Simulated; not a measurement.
**Run report: CoSi$_{2}$, geometry relaxation (part 1 of 2)**

The run: geometry relaxation of CoSi$_{2}$ (slab, 12 atoms in the cell). Method and program: DFT PBEsol, scalar-relativistic, plane waves, PAW, no spin polarisation.

The structure derives from an entry of the Crystallography Open Database. The input holds or restrains some coordinates. It belongs to a series of runs on one base structure; here: clean slab, lower half held.

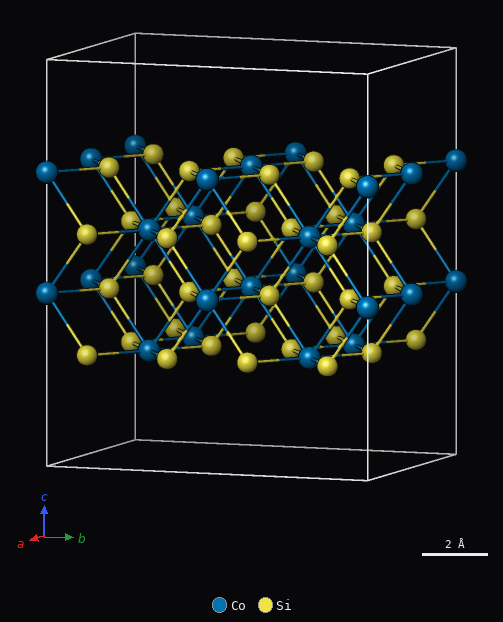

Figure 1. The input geometry (ball-and-stick view of the 2 × 2 repeat of the cell, with the vacuum cut short, seen slightly off an axis). An atom can appear more than once, as a periodic image.

Input file:
```yaml
crystal:
  lattice:
    - [3.7565103964, 0.0, 0.0]
    - [0.0, 5.3125079497, 0.0]
    - [0.0, 0.0, 22.6347655945]
  atoms:
    - { symbol: Co, position: [0.5, 0.5, 0.3755285189] }
    - { symbol: Si, position: [0.0, 0.75, 0.3755285189] }
    - { symbol: Si, position: [0.0, 0.25, 0.3755285189] }
    - { symbol: Co, position: [0.0, 0.0, 0.4585095063] }
    - { symbol: Si, position: [0.5, 0.25, 0.4585095063] }
    - { symbol: Si, position: [0.5, 0.75, 0.4585095063] }
    - { symbol: Co, position: [0.5, 0.5, 0.5414904937] }
    - { symbol: Si, position: [0.0, 0.75, 0.5414904937] }
    - { symbol: Si, position: [0.0, 0.25, 0.5414904937] }
    - { symbol: Co, position: [0.0, 0.0, 0.6244714811] }
    - { symbol: Si, position: [0.5, 0.25, 0.6244714811] }
    - { symbol: Si, position: [0.5, 0.75, 0.6244714811] }
basis:
  ecutwfc: 420
kpoints:
  mp_grid: { grid: [8, 6, 1] }
hamiltonian:
  xc: pbesol
scf:
  occupations: { method: gaussian, width: 0.1 }
output:
  forces: true
  eigenvalues: true
  write_density: true
  write_potential: true
  elf: true
  volumetric_format: npy
relax:
  adjacent_minimum: "off"
  f_tol: 0.03
  max_steps: 70
  constraints: [{ sites: [0, 1, 2, 3, 4, 5] }]
efield:
  axis: 3
  dipole_correction: true
  ramp_width: 0.04
```

Run on 4 threads of Arm Neoverse V2, 24 GiB of memory available, shared host.

Launch command:
```bash
dft run input.yaml --threads 4 --pin off --max-ram 10240MiB --backend cpu --events-out ev --progress --plain --runs-dir out
```

The program's output:
```
Engine: dft, aarch64-unknown-linux-gnu
Pseudopotentials: kind: paw
Pseudopotential: Co, paw, valence charge 17, recommended cutoff 420 eV (normal), Co.paw
Pseudopotential: Si, paw, valence charge 4, recommended cutoff 420 eV (normal), Si.paw
Functional definition: PBEsol
  exchange = pbesol_x
  correlation = pbesol_c
Crystal: 12 atoms, lattice volume = 451.711 Å³
Basis set: ecut = 420 eV, 8835 PW (Γ), exchange–correlation on 54×72×320 points (8 copies of the dense FFT grid, shifted against one another)
Bands: 62, of which v1, the nominal top of the filled ones, is band 50 counted from 1 (49 counted from 0)
Symmetry: 4 space group operations
k-points: 20 of 48
Non-local potential: Co, projectors of the file, l = 0: 3, l = 1: 2, l = 2: 3, l = 3: 1
Non-local potential: Si, projectors of the file, l = 0: 2, l = 1: 2, l = 2: 2
PAW form: soft (Blöchl's): semilocal exchange-correlation on the pseudo side does not see the compensation charge
PAW frozen core: Co, regenerated for the run's functional, and the local potential with it (the file was generated under x = pbe(κ = 0.804, μ = 0.2195149727645171), c = pbe(β = 0.06672455060314922))
PAW frozen core: Si, regenerated for the run's functional, and the local potential with it (the file was generated under x = pbe(κ = 0.804, μ = 0.2195149727645171), c = pbe(β = 0.06672455060314922))
PAW one-centre angular grid: Co, 590 points (default); XC on 64 Gauss nodes
PAW one-centre angular grid: Si, 110 points (default); XC on 64 Gauss nodes
Initial density: superposition of atomic densities (neutral atoms: chi_scale 0, normalization atom), corrected by the library's trained network
Initial wavefunctions: pseudopotential atomic-orbital guess
Functional: x = pbesol(κ = 0.804, μ = 0.12345679012345678), c = pbesol(β = 0.046)
SCF iter   1: F=—  HF=-25345.937168 eV  |F-HF|=—  |Δ(HF+E_count)|=         —  Δρ=1.30e-2  dr2=8.26e-1  ethr=1.77e-3  p=-0.000 e·Å  D=-4.80e-16 V/Å  ΔV_dip=0.00 eV  dr2_dipole=1.53e-7  V_vac-E_F(+/−)=4.97/4.97 eV  ⟨swp⟩=11.1  Hψ=7026  notcnv=0  defer=5
efield: sawtooth ramp at fractional position 0.9800 (placed from the atoms, in the widest stretch of the axis that holds none; the zero of the levels goes with the place), width 0.0400; the density the first Hamiltonian is built on has a dipole p = -0.000 e·Å; the dipole correction subtracts the counter field D = -4.80e-16 V/Å, which shifts the + side's vacuum level by +0.00 eV against the − side's; the planar-averaged density in the ramp window peaks in size at 8.5e-6 e/Å³
preconditioner: auto → LDOS  [metal: Δε(μ)=0.019 eV  Ē_g=6.351 eV  σ=0.100 eV  W_gap=0.11  n_scr=70 (ndim 8)  ℏωp=14.4 eV  f_vac=0.581  D(μ)=6.79/eV (n_scr^D=28)  β→1.0]
SCF iter   2: F=—  HF=-25345.917903 eV  |F-HF|=—  |Δ(HF+E_count)|=   1.93e-2  Δρ=1.39e-2  dr2=5.32e-1  ethr=8.26e-4  p=0.000 e·Å  D=1.75e-6 V/Å  ΔV_dip=-0.00 eV  dr2_dipole=6.61e-7  V_vac-E_F(+/−)=5.01/5.01 eV  ⟨swp⟩=2.4  Hψ=2027  notcnv=0  defer=97
SCF iter   3: F=—  HF=-25345.868069 eV  |F-HF|=—  |Δ(HF+E_count)|=   4.98e-2  Δρ=1.53e-3  dr2=1.26e-2  ethr=5.32e-4  p=0.000 e·Å  D=6.77e-6 V/Å  ΔV_dip=-0.00 eV  dr2_dipole=1.00e-7  V_vac-E_F(+/−)=5.01/5.01 eV  ⟨swp⟩=2.0  Hψ=1674  notcnv=0  defer=97
SCF iter   4: F=—  HF=-25345.873258 eV  |F-HF|=—  |Δ(HF+E_count)|=   5.19e-3  Δρ=7.75e-4  dr2=2.94e-3  ethr=1.26e-5  p=0.000 e·Å  D=2.24e-6 V/Å  ΔV_dip=-0.00 eV  dr2_dipole=5.97e-8  V_vac-E_F(+/−)=5.02/5.02 eV  ⟨swp⟩=2.3  Hψ=2080  notcnv=0  defer=97
SCF iter   5: F=—  HF=-25345.874359 eV  |F-HF|=—  |Δ(HF+E_count)|=   1.10e-3  Δρ=3.23e-4  dr2=2.85e-4  ethr=2.94e-6  p=0.000 e·Å  D=3.30e-6 V/Å  ΔV_dip=-0.00 eV  dr2_dipole=2.43e-8  V_vac-E_F(+/−)=5.02/5.02 eV  ⟨swp⟩=2.4  Hψ=1824  notcnv=0  defer=97
SCF iter   6: F=—  HF=-25345.874625 eV  |F-HF|=—  |Δ(HF+E_count)|=   2.66e-4  Δρ=9.86e-5  dr2=3.31e-5  ethr=2.85e-7  p=0.000 e·Å  D=1.25e-6 V/Å  ΔV_dip=-0.00 eV  dr2_dipole=7.83e-13  V_vac-E_F(+/−)=5.02/5.02 eV  ⟨swp⟩=2.2  Hψ=1866  notcnv=0  defer=97
SCF iter   7: F=-25345.874703 eV  HF=-25345.874696 eV  |F-HF|=7.13e-6  |Δ(HF+E_count)|=   7.11e-5  Δρ=3.55e-5  dr2=5.21e-6  ethr=2.25e-8  p=0.000 e·Å  D=8.13e-7 V/Å  ΔV_dip=-0.00 eV  dr2_dipole=2.94e-9  V_vac-E_F(+/−)=5.02/5.02 eV  ⟨swp⟩=23.7  Hψ=14760  notcnv=0
SCF 1 converged in 7 iterations: F = -25345.874703 eV  dr2 = 5.21e-6
  greatest PAW one-centre occupation: 1.001 electrons in one spin orbital (limit 2), on the Co atom at site 9 (counted from 0), in its partial waves of l = 1
relax step   1: F+E_penalty+E_count = -25345.87470320 eV  Δ(F+E_penalty+E_count) = +0.000e0 eV  max|allowed force component| = 3.241e-1 eV/Å  Δτ_max = 0.0000 Å  (7 SCF iters, dr2 threshold 2.25e-5 eV, accepted)
Initial density: handed on by an earlier stage of this run
Initial wavefunctions: those handed on with the density
iter 1 solved again at ethr=4.85e-6 eV; its pass at ethr=3.10e-3 eV (dr2=4.85e-3 eV) is discarded
SCF iter   1: F=—  HF=-25345.894553 eV  |F-HF|=—  |Δ(HF+E_count)|=         —  Δρ=8.29e-4  dr2=4.50e-3  ethr=4.85e-6  p=0.000 e·Å  D=1.35e-6 V/Å  ΔV_dip=-0.00 eV  dr2_dipole=9.76e-4  V_vac-E_F(+/−)=5.02/5.02 eV  ⟨swp⟩=3.1  Hψ=4112  notcnv=0  defer=100
efield: sawtooth ramp at fractional position 0.9800 (handed on by an earlier solve), width 0.0400; the density the first Hamiltonian is built on has a dipole p = 0.000 e·Å; the dipole correction subtracts the counter field D = 1.35e-6 V/Å, which shifts the + side's vacuum level by -0.00 eV against the − side's; the planar-averaged density in the ramp window peaks in size at 1.9e-6 e/Å³
preconditioner: auto → LDOS  [metal: Δε(μ)=0.035 eV  Ē_g=6.356 eV  σ=0.100 eV  W_gap=0.20  n_scr=70 (ndim 8)  ℏωp=14.4 eV  f_vac=0.580  D(μ)=7.65/eV (n_scr^D=36)  β→1.0]
SCF iter   2: F=—  HF=-25345.893968 eV  |F-HF|=—  |Δ(HF+E_count)|=   5.85e-4  Δρ=5.93e-4  dr2=1.14e-3  ethr=4.50e-6  p=0.001 e·Å  D=4.60e-4 V/Å  ΔV_dip=-0.01 eV  dr2_dipole=4.05e-7  V_vac-E_F(+/−)=5.01/5.02 eV  ⟨swp⟩=2.0  Hψ=1766  notcnv=0  defer=100
SCF iter   3: F=—  HF=-25345.893917 eV  |F-HF|=—  |Δ(HF+E_count)|=   5.13e-5  Δρ=4.70e-4  dr2=6.63e-4  ethr=1.14e-6  p=0.001 e·Å  D=2.84e-4 V/Å  ΔV_dip=-0.01 eV  dr2_dipole=1.26e-5  V_vac-E_F(+/−)=5.02/5.02 eV  ⟨swp⟩=2.2  Hψ=2113  notcnv=0  defer=100
SCF iter   4: F=—  HF=-25345.893886 eV  |F-HF|=—  |Δ(HF+E_count)|=   3.10e-5  Δρ=8.33e-5  dr2=4.47e-5  ethr=6.63e-7  p=0.001 e·Å  D=3.24e-4 V/Å  ΔV_dip=-0.01 eV  dr2_dipole=4.07e-6  V_vac-E_F(+/−)=5.02/5.02 eV  ⟨swp⟩=2.2  Hψ=1734  notcnv=0  defer=100
SCF iter   5: F=-25345.893886 eV  HF=-25345.893885 eV  |F-HF|=1.02e-6  |Δ(HF+E_count)|=   3.22e-7  Δρ=2.61e-5  dr2=5.39e-6  ethr=6.56e-9  p=0.001 e·Å  D=3.56e-4 V/Å  ΔV_dip=-0.01 eV  dr2_dipole=1.17e-6  V_vac-E_F(+/−)=5.02/5.02 eV  ⟨swp⟩=21.7  Hψ=14017  notcnv=0
SCF 2 converged in 5 iterations: F = -25345.893886 eV  dr2 = 5.39e-6
relax step   2: F+E_penalty+E_count = -25345.89388640 eV  Δ(F+E_penalty+E_count) = -1.918e-2 eV  max|allowed force component| = 1.713e-1 eV/Å  Δτ_max = 0.0250 Å  (5 SCF iters, dr2 threshold 6.56e-6 eV, accepted)
SCF iter   1: F=—  HF=-25345.901950 eV  |F-HF|=—  |Δ(HF+E_count)|=         —  Δρ=9.33e-4  dr2=4.74e-3  ethr=5.10e-5  p=0.001 e·Å  D=3.57e-4 V/Å  ΔV_dip=-0.01 eV  dr2_dipole=1.03e-3  V_vac-E_F(+/−)=5.01/5.02 eV  ⟨swp⟩=2.4  Hψ=2442  notcnv=0  defer=101
efield: sawtooth ramp at fractional position 0.9800 (handed on by an earlier solve), width 0.0400; the density the first Hamiltonian is built on has a dipole p = 0.001 e·Å; the dipole correction subtracts the counter field D = 3.57e-4 V/Å, which shifts the + side's vacuum level by -0.01 eV against the − side's; the planar-averaged density in the ramp window peaks in size at 2.4e-6 e/Å³
preconditioner: auto → LDOS  [metal: Δε(μ)=0.017 eV  Ē_g=6.368 eV  σ=0.100 eV  W_gap=0.09  n_scr=70 (ndim 8)  ℏωp=14.4 eV  f_vac=0.581  D(μ)=7.48/eV (n_scr^D=36)  β→1.0]
SCF iter   2: F=—  HF=-25345.901065 eV  |F-HF|=—  |Δ(HF+E_count)|=   8.85e-4  Δρ=6.34e-4  dr2=1.52e-3  ethr=4.74e-6  p=0.003 e·Å  D=1.09e-3 V/Å  ΔV_dip=-0.02 eV  dr2_dipole=5.31e-7  V_vac-E_F(+/−)=5.00/5.03 eV  ⟨swp⟩=3.5  Hψ=3049  notcnv=0  defer=101
SCF iter   3: F=—  HF=-25345.900749 eV  |F-HF|=—  |Δ(HF+E_count)|=   3.15e-4  Δρ=4.05e-4  dr2=5.51e-4  ethr=1.52e-6  p=0.002 e·Å  D=7.87e-4 V/Å  ΔV_dip=-0.02 eV  dr2_dipole=5.74e-6  V_vac-E_F(+/−)=5.01/5.03 eV  ⟨swp⟩=2.0  Hψ=2022  notcnv=0  defer=101
SCF iter   4: F=—  HF=-25345.900710 eV  |F-HF|=—  |Δ(HF+E_count)|=   3.96e-5  Δρ=9.56e-5  dr2=4.61e-5  ethr=5.51e-7  p=0.002 e·Å  D=8.34e-4 V/Å  ΔV_dip=-0.02 eV  dr2_dipole=1.70e-6  V_vac-E_F(+/−)=5.01/5.03 eV  ⟨swp⟩=2.0  Hψ=1652  notcnv=0  defer=101
SCF iter   5: F=—  HF=-25345.900710 eV  |F-HF|=—  |Δ(HF+E_count)|=   1.24e-7  Δρ=2.88e-5  dr2=5.23e-6  ethr=4.61e-8  p=0.002 e·Å  D=8.62e-4 V/Å  ΔV_dip=-0.02 eV  dr2_dipole=8.28e-7  V_vac-E_F(+/−)=5.01/5.03 eV  ⟨swp⟩=2.1  Hψ=1836  notcnv=0  defer=101
SCF iter   6: F=-25345.900718 eV  HF=-25345.900718 eV  |F-HF|=4.91e-7  |Δ(HF+E_count)|=   7.94e-6  Δρ=1.89e-5  dr2=1.27e-6  ethr=1.83e-9  p=0.002 e·Å  D=8.74e-4 V/Å  ΔV_dip=-0.02 eV  dr2_dipole=3.94e-8  V_vac-E_F(+/−)=5.01/5.03 eV  ⟨swp⟩=22.8  Hψ=12984  notcnv=0
SCF 3 converged in 6 iterations: F = -25345.900718 eV  dr2 = 1.27e-6
relax step   3: F+E_penalty+E_count = -25345.90071810 eV  Δ(F+E_penalty+E_count) = -6.832e-3 eV  max|allowed force component| = 4.355e-2 eV/Å  Δτ_max = 0.0262 Å  (6 SCF iters, dr2 threshold 1.83e-6 eV, accepted)
SCF iter   1: F=—  HF=-25345.901083 eV  |F-HF|=—  |Δ(HF+E_count)|=         —  Δρ=1.52e-4  dr2=1.80e-4  ethr=5.37e-7  p=0.002 e·Å  D=8.74e-4 V/Å  ΔV_dip=-0.02 eV  dr2_dipole=6.92e-6  V_vac-E_F(+/−)=5.01/5.03 eV  ⟨swp⟩=3.2  Hψ=3155  notcnv=0
efield: sawtooth ramp at fractional position 0.9800 (handed on by an earlier solve), width 0.0400; the density the first Hamiltonian is built on has a dipole p = 0.002 e·Å; the dipole correction subtracts the counter field D = 8.74e-4 V/Å, which shifts the + side's vacuum level by -0.02 eV against the − side's; the planar-averaged density in the ramp window peaks in size at 2.3e-6 e/Å³
preconditioner: auto → LDOS  [metal: Δε(μ)=0.019 eV  Ē_g=6.365 eV  σ=0.100 eV  W_gap=0.11  n_scr=70 (ndim 8)  ℏωp=14.4 eV  f_vac=0.581  D(μ)=7.49/eV (n_scr^D=36)  β→1.0]
SCF iter   2: F=—  HF=-25345.901051 eV  |F-HF|=—  |Δ(HF+E_count)|=   3.22e-5  Δρ=1.63e-4  dr2=1.50e-4  ethr=1.80e-7  p=0.002 e·Å  D=9.20e-4 V/Å  ΔV_dip=-0.02 eV  dr2_dipole=4.29e-7  V_vac-E_F(+/−)=5.01/5.03 eV  ⟨swp⟩=2.5  Hψ=2428  notcnv=0
SCF iter   3: F=—  HF=-25345.901028 eV  |F-HF|=—  |Δ(HF+E_count)|=   2.24e-5  Δρ=5.78e-5  dr2=1.28e-5  ethr=1.50e-7  p=0.002 e·Å  D=8.97e-4 V/Å  ΔV_dip=-0.02 eV  dr2_dipole=1.67e-7  V_vac-E_F(+/−)=5.01/5.03 eV  ⟨swp⟩=2.5  Hψ=1972  notcnv=0
SCF iter   4: F=—  HF=-25345.900831 eV  |F-HF|=—  |Δ(HF+E_count)|=   1.97e-4  Δρ=3.17e-5  dr2=4.31e-6  ethr=1.28e-8  p=0.002 e·Å  D=8.97e-4 V/Å  ΔV_dip=-0.02 eV  dr2_dipole=2.22e-7  V_vac-E_F(+/−)=5.01/5.03 eV  ⟨swp⟩=2.9  Hψ=2147  notcnv=0
SCF iter   5: F=—  HF=-25345.900831 eV  |F-HF|=—  |Δ(HF+E_count)|=   3.59e-7  Δρ=1.88e-5  dr2=1.48e-6  ethr=4.31e-9  p=0.002 e·Å  D=9.00e-4 V/Å  ΔV_dip=-0.02 eV  dr2_dipole=9.12e-8  V_vac-E_F(+/−)=5.01/5.03 eV  ⟨swp⟩=1.1  Hψ=1170  notcnv=0
SCF iter   6: F=-25345.900832 eV  HF=-25345.900832 eV  |F-HF|=4.25e-7  |Δ(HF+E_count)|=   5.33e-7  Δρ=3.21e-6  dr2=5.00e-8  ethr=1.00e-10  p=0.002 e·Å  D=9.02e-4 V/Å  ΔV_dip=-0.02 eV  dr2_dipole=3.26e-9  V_vac-E_F(+/−)=5.01/5.03 eV  ⟨swp⟩=16.7  Hψ=11542  notcnv=0
SCF 4 converged in 6 iterations: F = -25345.900832 eV  dr2 = 5.00e-8
relax step   4: F+E_penalty+E_count = -25345.90083241 eV  Δ(F+E_penalty+E_count) = -1.143e-4 eV  max|allowed force component| = 6.861e-3 eV/Å  Δτ_max = 0.0036 Å  (6 SCF iters, accepted)
```

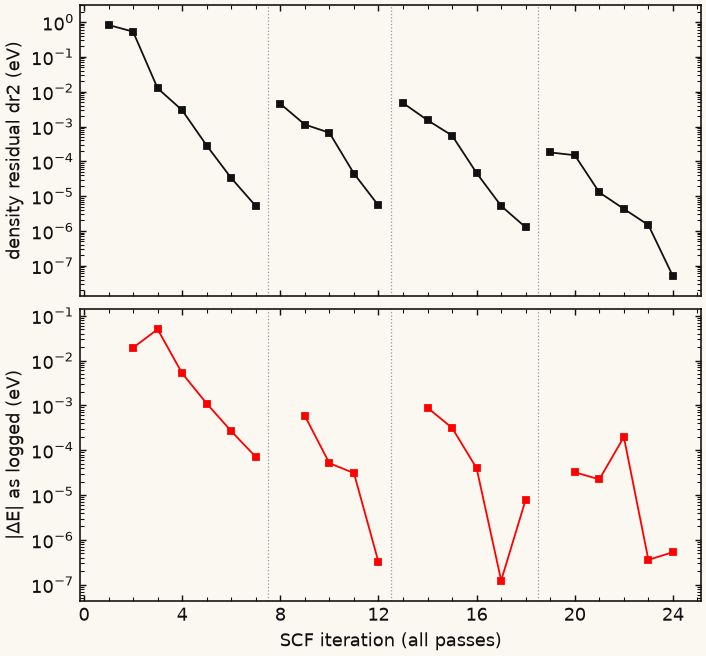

Figure 2. Convergence of the self-consistent field: density residual dr2 and size of the energy change against the SCF iteration. The dotted lines part the SCF passes of the relaxation: geometry steps, rejected trials and re-solves on a re-selected basis. The passes take 7, 5, 6 and 6 iterations.

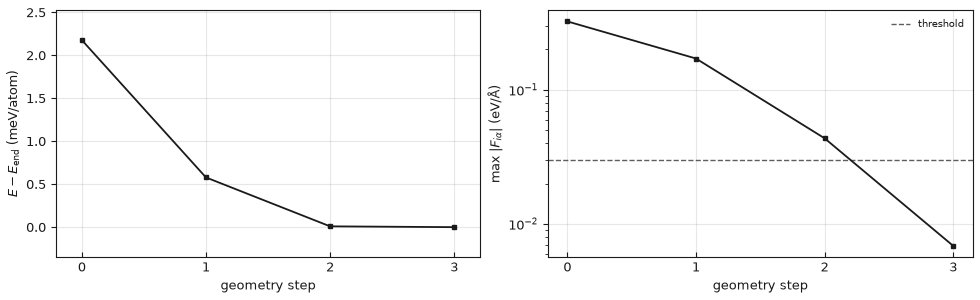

Figure 3. Progress of the restrained relaxation, step by step (the first geometry is step 0 here and step 1 in the log).

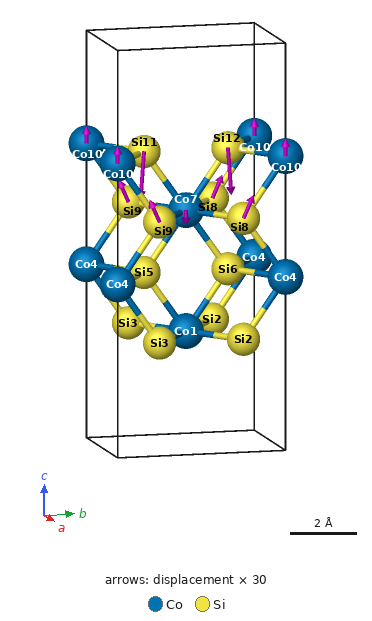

Figure 4. The starting structure with the displacements as pink arrows, magnified 30 times (ball-and-stick view of the cell of the calculation, with the vacuum cut short, seen slightly off an axis). After 3 geometry steps the energy has fallen by 2.2 meV per atom. Largest force component left free by the constraints: 0.32 eV/Å at the start, 0.0069 eV/Å at the end. The largest moves, 0.050 Å, are those of Si11 and Si12. Largest moves by element: Si 0.050 Å, Co 0.018 Å. The cell stays as it was. Among the contacts that change: Co7–Si11 2.300 → 2.275 Å, Co4–Si8 2.300 → 2.314 Å, Si5–Co7 2.300 → 2.287 Å. Among the angles that change: Si11–Co10–Si12 180.0° → 176.6°. (Atoms are counted from 1 in the order of the input.)
